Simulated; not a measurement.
# Calculations on Si

Part 1: Vibrations

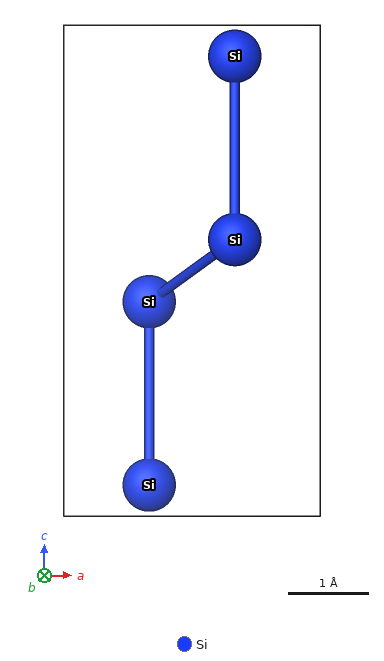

Phonons of solid Si relaxed at 7 GPa, at the zone centre. A ball-and-stick model of the cell of the calculation, seen along the b axis.

The calculation used DFT PBEsol, scalar-relativistic, plane waves, PAW.

Input file:
```yaml
crystal:
  lattice:
    - [3.7405139836, 0.0, 0.0]
    - [-1.8702569918, 3.239380133, 0.0]
    - [0.0, 0.0, 6.1959536675]
  atoms:
    - { symbol: Si, position: [0.3333333333, 0.6666666667, 0.0633065076] }
    - { symbol: Si, position: [0.6666666667, 0.3333333333, 0.5633065076] }
    - { symbol: Si, position: [0.3333333333, 0.6666666667, 0.4366934924] }
    - { symbol: Si, position: [0.6666666667, 0.3333333333, 0.9366934924] }
basis:
  ecutwfc: 420
kpoints:
  mp_grid: { grid: [12, 12, 6] }
hamiltonian:
  xc: pbesol
scf:
  occupations: { method: gaussian, width: 0.01 }
output:
  eigenvalues: true
phonons:
  method: dfpt
  eigenvectors: true
```

Run as
```bash
dft run input.yaml --threads 1 --pin off --max-ram 3072MiB --backend cpu --events-out ev --progress --plain --runs-dir out
```

Frequencies are those without the non-analytic (LO–TO) term.

Which optical modes does it have, at what frequencies, and is it stable there?

The calculation's cell holds 4 atoms, so there are 9 optical modes, in 6 levels. The optical modes span E₂u + B₁g + B₂u + E₂g + E₁g + A₁g. No level is unstable.

| level | symmetry | frequency (cm⁻¹) | activity |
| --- | --- | --- | --- |
| 1 | E₂u | 74 | silent |
| 2 | B₁g | 378 | silent |
| 3 | B₂u | 455 | silent |
| 4 | E₂g | 527 | Raman-active |
| 5 | E₁g | 536 | Raman-active |
| 6 | A₁g | 538 | Raman-active |

The displacement patterns (one member of each degenerate set):

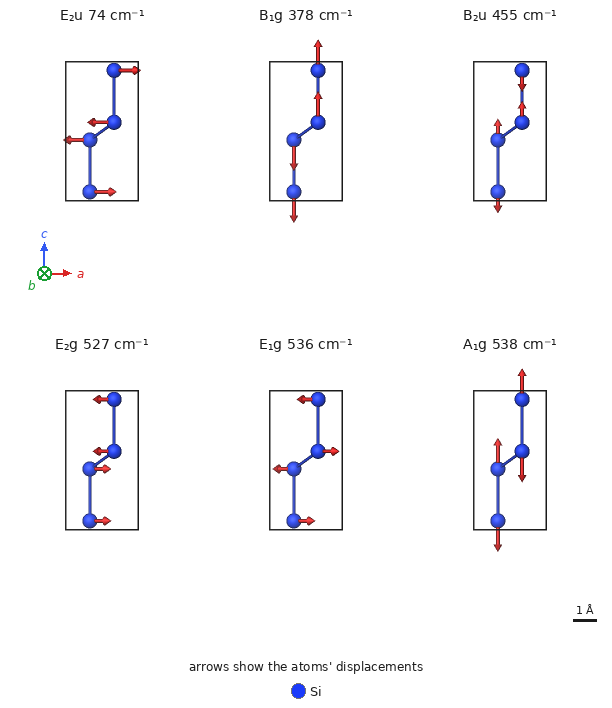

Part 2: One mode

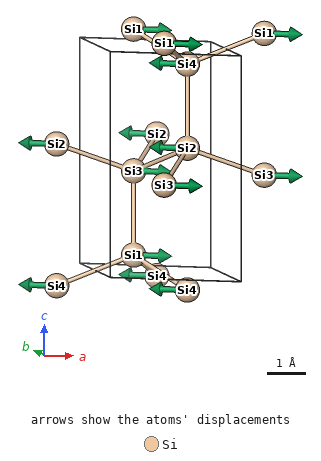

One vibrational mode of solid Si relaxed at 18 GPa at the zone centre. Displacements are drawn as green arrows; their common scale and sign are arbitrary. Style: ball-and-stick. Shown: the cell of the calculation, slightly off an axis.

Method: DFT PBEsol, scalar-relativistic, plane waves, PAW. (plane-wave cutoff 420 eV; k-point mesh 12 × 12 × 8; occupations gaussian; smearing width 0.01 eV; target pressure 18 GPa; no spin polarisation)

### What mode is this, and where does it lie in the spectrum?

This is the E₂g mode (doubly degenerate; one member of the set is drawn) at 574 cm⁻¹, optical level 4 of 6, counted from below, Raman-active by symmetry. All motion is along a; atoms of one kind move against one another, with no net shift of their sublattice; it stretches short Si–Si bonds (2.24 Å).

Part 3: Softest mode

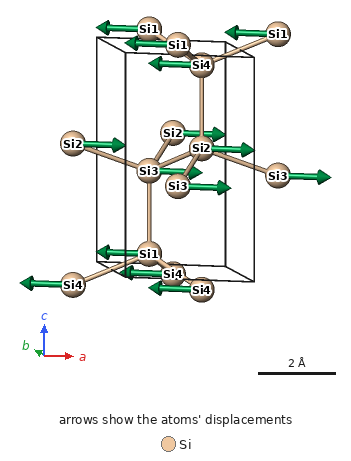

The lowest optical mode of solid Si relaxed at 35 GPa, space group P6₃/mmc (No. 194), at the zone centre. The green arrows are the displacements of the atoms (eigenvector over the root of the mass), of arbitrary overall length and sign. Style: ball-and-stick. Shown: the cell of the calculation, slightly off an axis.

Computed with DFT PBEsol, scalar-relativistic, plane waves, PAW.

Input file:
```yaml
crystal:
  lattice:
    - [3.5257440347, 0.0, 0.0]
    - [-1.7628720173, 3.0533839013, 0.0]
    - [0.0, 0.0, 5.8949480752]
  atoms:
    - { symbol: Si, position: [0.3333333333, 0.6666666667, 0.0648116366] }
    - { symbol: Si, position: [0.6666666667, 0.3333333333, 0.5648116366] }
    - { symbol: Si, position: [0.3333333333, 0.6666666667, 0.4351883634] }
    - { symbol: Si, position: [0.6666666667, 0.3333333333, 0.9351883634] }
basis:
  ecutwfc: 420
kpoints:
  mp_grid: { grid: [12, 12, 8] }
hamiltonian:
  xc: pbesol
scf:
  occupations: { method: gaussian, width: 0.01 }
output:
  eigenvalues: true
phonons:
  method: dfpt
  eigenvectors: true
```

Launched with:
```bash
dft run input.yaml --threads 1 --pin off --max-ram 3072MiB --backend cpu --events-out ev --progress --plain --runs-dir out
```

Question: Is this crystal at a minimum with respect to the drawn distortion?

Answer: No. This is the E₂u mode (doubly degenerate; one member of the set is drawn) at 88i cm⁻¹, the lowest optical level, silent by symmetry (neither infrared- nor Raman-active). All motion is along a; atoms of one kind move against one another, with no net shift of their sublattice; the Si–Si bond lengths don't change to first order, so for these it is a bending, tilting or sliding motion. The frequency is imaginary, so the structure is unstable against this distortion. Freezing in the drawn pattern lowers the space group from P6₃/mmc to C222₁ (No. 20).

Cost: 3 timed runs behind this (PBEsol phonon) took 53 to 68 s of wall time each, on one thread of Arm Neoverse V1. The hosts were shared, and the program was a development build.
